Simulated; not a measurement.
System: Ge, space group Cmcm (No. 63).

The given structure:
```xyz
2
Lattice="1.4881 -2.5947 0.0000 1.4881 2.5947 0.0000 0.0000 0.0000 4.7276" Properties=species:S:1:pos:R:3 pbc="T T T"
Ge    1.4881   -0.8643    1.1819
Ge    1.4881    0.8643    3.5457
```

Computed with an electronic-structure code: homogeneous strain of a crystal along one Voigt pattern with engineering shear, fractional coordinates fixed, by plane-wave density functional theory with PAW datasets, free energies less that of the undisturbed cell; scalar-relativistic. Level: PBEsol, no spin polarisation.

| setting | value |
| --- | --- |
| wave cutoff | 420 eV |
| k mesh | 18×18×10 |
| occupations | Gaussian |
| smearing width | 0.15 eV |
| k shift | (0, 0, 0) (mesh steps) |
| start | as given |
| strain pattern | (0, 1, 0, 0, 0, 0) (xx yy zz yz xz xy with engineering shear) |

Predict the energy change against strain. The strain takes the values −0.0200, −0.0150, −0.0100, −0.0050, 0.0000, 0.0050, 0.0100, 0.0150, 0.0175, 0.0200.

The energy change is 2.42 meV/atom at strain −0.0200 and 1.59 meV/atom at 0.0200; the lowest computed point is at strain 0.0050 (−0.03 meV/atom), and no other minimum shows. The slope of stress against strain at the start, which at zero pressure is the clamped-ion constant C22, is 87.2 GPa. The tensile stress at start is −0.27 GPa.

| strain | energy change (meV/atom) |
| --- | --- |
| −0.0200 | 2.42 |
| −0.0150 | 1.48 |
| −0.0100 | 0.77 |
| −0.0050 | 0.27 |
| 0.0000 | 0.00 |
| 0.0050 | −0.03 |
| 0.0100 | 0.22 |
| 0.0150 | 0.76 |
| 0.0175 | 1.14 |
| 0.0200 | 1.59 |

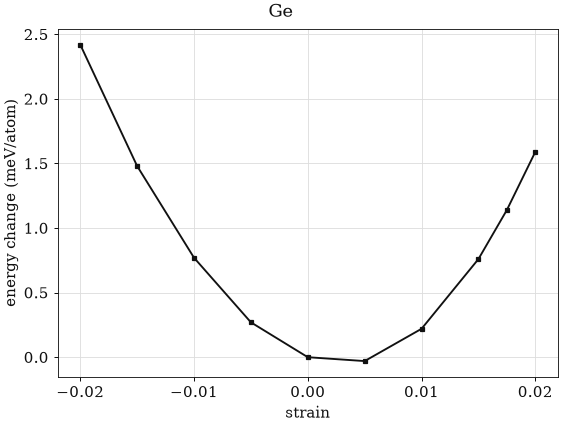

Limits of the calculation: reference crystal is not relaxed.

Timing: 10 of the runs behind this (PBEsol single point; inputs of 2 atoms) took 12 to 19 s of wall time each (median 13 s), on one thread of Intel Xeon at 2.7 GHz. Launch command: `dft run input.yaml --threads 1 --pin off --max-ram 2560MiB --backend cpu --events-out ev --progress --plain --runs-dir out`. The hosts were shared with other jobs. The program was a development build.
